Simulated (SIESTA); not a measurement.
# A series of single points on TaNi$_{3}$

System: TaNi$_{3}$ (Fmmm, 4 atoms in the cell).
Method: Kohn-Sham DFT of a periodic cell, PBEsol, PseudoDojo 0.4 standard, converted to PSML, spin-polarised (SIESTA 5.4.2).

The 7 runs differ only in the geometry, by an even scaling of the cell at fixed fractional positions. The structure derives from a Materials Project entry.

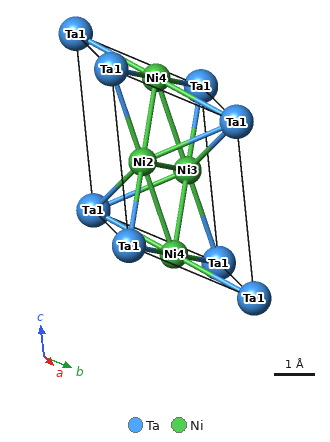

Figure 1. The structure of run 4 (ball-and-stick view of the reduced cell, seen slightly off an axis; atoms are numbered from 1 in the order of the input). An atom can appear more than once, as a periodic image.

## Input of run 4
```
SystemName                      TaNi3
SystemLabel                     TaNi3
NumberOfSpecies                 2
NumberOfAtoms                   4
%block ChemicalSpeciesLabel
  1  73 Ta
  2  28 Ni
%endblock ChemicalSpeciesLabel

LatticeConstant                 1.0 Ang
%block LatticeVectors
     0.0000000000     2.5511481569     3.7045443348
     2.5463897099     0.0000000000     3.7045443348
     2.5463897099     2.5511481569     0.0000000000
%endblock LatticeVectors
AtomicCoordinatesFormat         Fractional
%block AtomicCoordinatesAndAtomicSpecies
     0.0000000000     0.0000000000     0.0000000000  1  Ta
     0.7500000000     0.7500000000     0.7500000000  2  Ni
     0.2500000000     0.2500000000     0.2500000000  2  Ni
     0.5000000000     0.5000000000     0.5000000000  2  Ni
%endblock AtomicCoordinatesAndAtomicSpecies

%block kgrid.MonkhorstPack
    8   0   0  0.0
    0   8   0  0.0
    0   0   8  0.0
%endblock kgrid.MonkhorstPack
XC.Functional                   GGA
XC.Authors                      PBEsol
PAO.BasisSize                   DZP
PAO.EnergyShift                 0.003 Ry
Mesh.Cutoff                     800 Ry
Spin                            polarized
%block DM.InitSpin
    1   0.000
    2   1.000
    3   1.000
    4   1.000
%endblock DM.InitSpin
OccupationFunction              FD
ElectronicTemperature           0.05 eV
MaxSCFIterations                200
SCF.MustConverge                false
SCF.Mixer.Method                Pulay
SCF.Mixer.Weight                0.1
SCF.Mixer.History               10
SCF.DM.Tolerance                5.0e-05
SCF.H.Tolerance                 1.0e-03 eV
WriteForces                     true
Charge.Mulliken                 end
Charge.Hirshfeld                end
Charge.Voronoi                  end
SaveRho                         true
SaveElectrostaticPotential      true
%block PAO.Basis
  Ta 5
  n=5 0 2
    3.138 0.000
  n=6 0 2
    7.687 0.000
  n=5 1 2
    3.782 0.000
  n=6 1 1
    7.687
  n=5 2 2
    7.138 0.000
  Ni 5
  n=3 0 2
    2.437 0.000
  n=4 0 2
    7.067 0.000
  n=3 1 2
    2.721 0.000
  n=4 1 1
    7.067
  n=3 2 2
    4.466 0.000
%endblock PAO.Basis
```

Command:
```bash
siesta < TaNi3.fdf > TaNi3.out 2>&1
```

Lattice vectors (Å) and fractional positions of run 4:
```
   0.000000    2.551148    3.704544
   2.546390    0.000000    3.704544
   2.546390    2.551148    0.000000
Ta  0.000000  0.000000  0.000000
Ni  0.750000  0.750000  0.750000
Ni  0.250000  0.250000  0.250000
Ni  0.500000  0.500000  0.500000
```

Run 2 has the same physical settings and fractional positions; its lattice vectors (Å) are:
```
   0.000000    2.516669    3.654477
   2.511975    0.000000    3.654477
   2.511975    2.516669    0.000000
```

## Results, with one run withheld

```tsv
run	volume per atom (Å³)	free energy per atom, from the lowest run given (meV)	pressure (GPa)
1	11.311	25.27	15.00
2	11.551	?	?
3	11.792	0.01	2.53
4	12.033	0.00	−2.46
5	12.273	7.22	−7.10
6	12.514	21.26	−11.52
7	12.755	41.65	−15.17
```

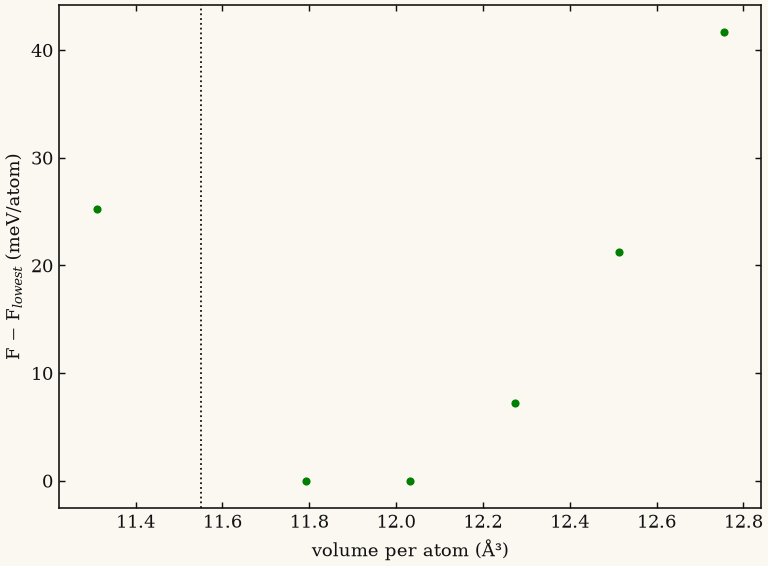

Figure 2. Free energy per atom of the runs given; the dotted line marks run 2.

Fit the runs given and predict run 2.

A cubic polynomial in V^(−2/3) (the Birch–Murnaghan form), fitted to the 6 runs given, misses them by at most 0.06 meV per atom. With x = V^(−2/3) − 0.18976 Å⁻², it reads F = 1.1977 − 2250.8 x + 5.8552e+05 x² − 9.7922e+05 x³ (meV per atom). At run 2 it gives 8.27 meV per atom, and the run itself gives 7.93. The slope of the fit gives a pressure −dF/dV of 8.32 GPa there, and the run prints 8.23 GPa. The two needn't agree exactly: the fit is approximate, and the printed stress carries an error of its own. The fit has its minimum at 11.915 Å³ per atom, where V d²F/dV² gives 255 GPa. Cell shape and fractional positions are held, so this is the stiffness under even scaling; the relaxed bulk modulus wasn't computed.

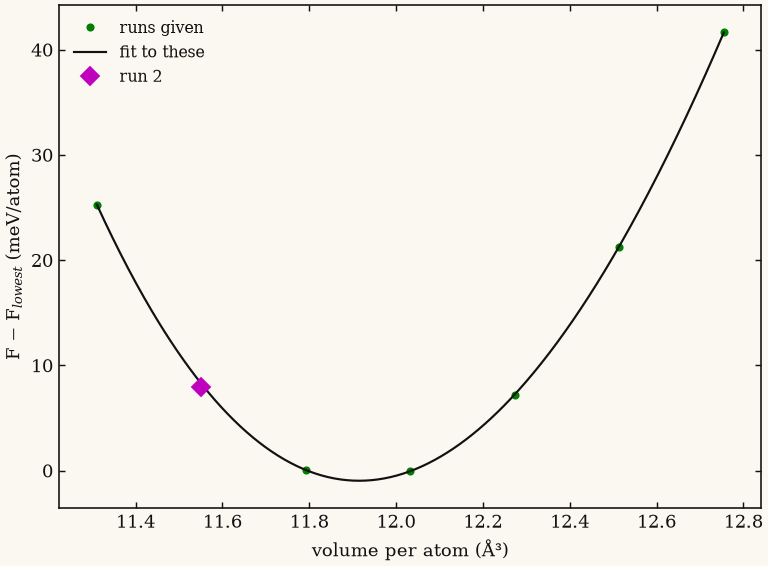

Figure 3. The fit and the withheld run.

## Some lines of the output (run 2)
```
[...]
outcell: Cell volume (Ang**3)        :     46.2058
stepf: Fermi-Dirac step function
siesta: Etot    =    -15452.815023
siesta: FreeEng =    -15452.834760
        iscf     Eharris(eV)        E_KS(eV)     FreeEng(eV)     dDmax    Ef(eV) dHmax(eV)
siesta: E_KS(eV) =           -15456.9618
siesta: E_KS - E_eggbox =    -15456.9618
siesta: Etot    =    -15456.961798
siesta: FreeEng =    -15456.974722
siesta:         Fermi =      -4.978777
siesta: Cell volume =         46.205809 Ang**3
    Orbital volume contribution        =           3.487453 eV
```

Notes: Points of doubt noted for this run: mulliken charges of long orbitals. Spin–orbit coupling is left out, which matters for Ta. With a small basis of atomic orbitals these values can differ much from converged plane-wave results.

Run times: 7 timed runs behind this (PBEsol single point; inputs of 4 atoms) took 5.7 to 6.1 min of wall time each (median 5.8 min), on one thread of Arm Neoverse V1. Launch command of the longest: `siesta TaNi3.fdf > TaNi3.out 2>&1`. The hosts were shared with other jobs, which can slow a run.
